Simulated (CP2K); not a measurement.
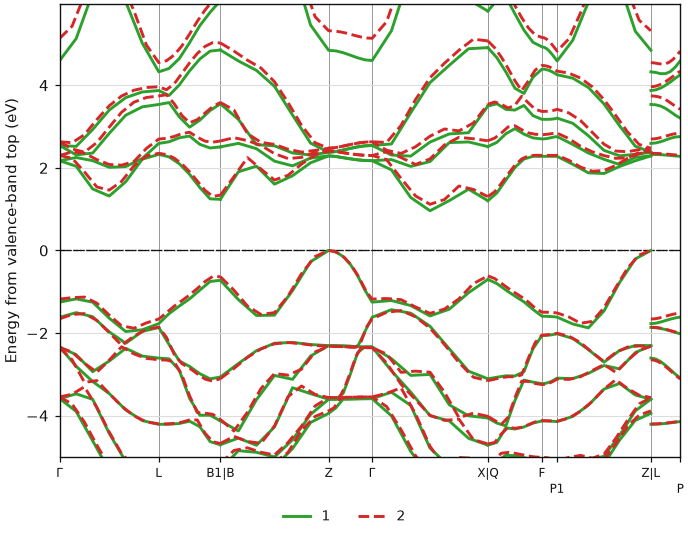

Band structures of WS₂, space group R3m, 3 atoms in the primitive cell (a = 3.158 Å, c = 18.490 Å (hexagonal axes)), by two methods on the same cell. Each is counted from its own valence-band top.

Q: Which curve is which? The methods: PBEsol, TB-mBJ.

A: 1 is PBEsol; 2 is TB-mBJ. PBEsol gives a gap of 0.96 eV along the path and TB-mBJ gives a gap of 1.12 eV along the path.

Settings. PBEsol: POTENTIAL_UZH W GTH-PBE-q14, S GTH-PBE-q6; TZVP-MOLOPT-PBE-GTH basis, no spin polarisation, no spin-orbit coupling, 10×10×10 k mesh, Fermi-Dirac smearing of 0.026 eV (CP2K). TB-mBJ: POTENTIAL_UZH W GTH-PBE-q14, S GTH-PBE-q6; TZVP-MOLOPT-PBE-GTH basis, no spin polarisation, no spin-orbit coupling, 10×10×10 k mesh, Fermi-Dirac smearing of 0.05 eV (CP2K 2026.2).

In reduced coordinates of the cell that was run, L is (0.5, 0, 0), B1 is (0.5, 0.181, −0.181), B is (0.819, 0.5, 0.181), Z is (0.5, 0.5, 0.5), X is (0.341, 0, −0.341), Q is (0.659, 0.341, 0), F is (0.5, 0.5, 0), P1 is (0.659, 0.659, 0.181) and P is (0.819, 0.341, 0.341). Bands are joined in order of energy. The potentials were made for another functional. The basis of atomic orbitals isn't converged, which shifts gaps and empty levels. Spin-orbit coupling is left out, which matters for W. TB-mBJ: this is a model potential without an energy functional, so only levels have meaning. TB-mBJ: with pseudopotentials the parameter c of TB-mBJ lacks the core density, which can leave the gap too small. LDA, GGA and most meta-GGA functionals understate gaps.

Wall times with 3 atoms in the input: PBEsol band structure, 93 s; TB-mBJ band structure, 7.5 min. They ran on one thread of Arm Neoverse V2. Launch command: `OMP_NUM_THREADS=1 cp2k.psmp -i ws2_bands.inp -o ws2_bands.out`. This isn't a like-for-like benchmark. The hosts were shared, so the times are rough.
